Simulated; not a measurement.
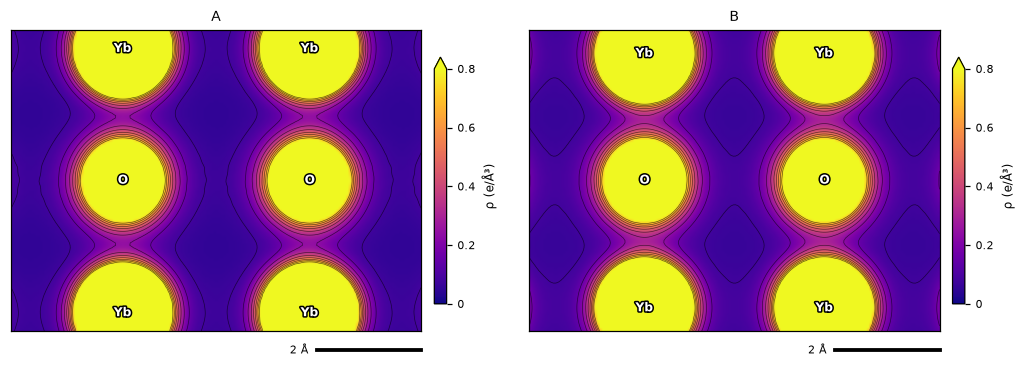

YbO. The valence pseudo-density of two cells that differ in size, on the (011̄) plane of each (indices in the axes of the calculation cell), at one length scale and on one colour scale; one has 14.3 and the other 16.1 Å³ an atom.

All numbers below come from DFT, PBE, PAW with the program's default frozen-core files, scalar-relativistic.

The larger cell:

```
Yb O
1.0
     0.00000    2.52355    2.52355
     2.52355    0.00000    2.52355
     2.52355    2.52355    0.00000
Yb O
1 1
Direct
  0.00000 0.00000 0.00000
  0.50000 0.50000 0.50000
```

The smaller cell: a = 3.437 Å, b = 3.437 Å, c = 3.437 Å, α = 60.00°, β = 60.00°, γ = 60.00°.

**Which is the denser cell? Describe the effect of the change.**

Panel B is the smaller cell, by 11 % in volume. From the larger cell to the smaller, the shortest Yb–O contact goes from 2.52 to 2.43 Å, and the density at its midpoint from 0.25 to 0.31 e/Å³; the pressure goes from −11 to −2.6 GPa.

Of two timed runs behind this (inputs of 2 atoms), the shorter took 9.3 s of wall time and the longer 9.6 s, on one thread of Intel Xeon Platinum 8488C (Sapphire Rapids). The hosts were shared, so the times are rough. The program was a development build.
